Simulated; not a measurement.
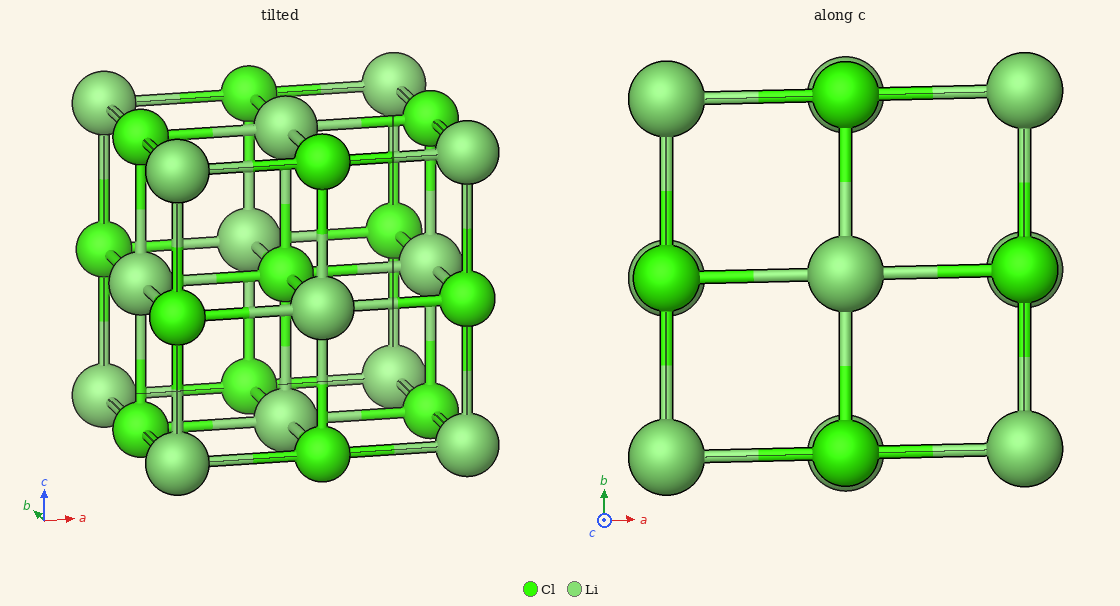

Ball-and-stick drawing of the structure, looking slightly off an axis and along the c axis. The drawn cell (a repeat of the simulation cell) is outlined; an atom on or near a face, edge or corner is repeated at each equivalent position.

LiCl, a = 5.112 Å, b = 5.112 Å, c = 5.112 Å, α = 90.00°, β = 90.00°, γ = 88.65°. Strictly the space group is Immm (No. 71, within 0.01 Å). It is a distorted form of a face-centred cubic structure, space group Fm-3m (No. 225) within 0.25 Å: rock salt (NaCl type). Its origin is a structure as deposited in the Crystallography Open Database. The cell was then strained or its atoms displaced on purpose. A calculation with the program used it as input.

This one geometry was computed with an electronic-structure code (DFT, plane waves, PAW) at three levels of theory: PBE, HSE06 and r2SCAN. It was relaxed with r2SCAN and then strained.

How does the band gap change with the level of theory?

Answer. PBE: a gap of 6.31 eV, direct; r2SCAN: a gap of 7.21 eV, direct; HSE06: a gap of 7.71 eV, direct.

Collect the results in a table.

Answer.
| level | cutoff (eV) | k-mesh of the run's cell | gap (eV) | pressure (GPa) |
| --- | --- | --- | --- | --- |
| PBE | 420 | 8×8×8 | 6.31 | 0.8 |
| HSE06 | 420 | 6×6×6 | 7.71 | 0.1 |
| r2SCAN | 500 | 8×8×8 | 7.21 | 0.0 |

Gaps are taken on the k-mesh or band path of each run.

Wall time of the runs with 2 atoms in the input: PBE single point, 0.81 s; r2SCAN single point, 2.1 s; HSE06 single point, 21 s. They ran on 4 threads of Arm Neoverse V1. Launch command: `dft run input.yaml --threads 4 --pin off --max-ram 5529MiB --backend cpu --events-out ev --progress --plain --runs-dir out`. This isn't a like-for-like benchmark. The hosts were shared, so the times are rough. The program was a development build.
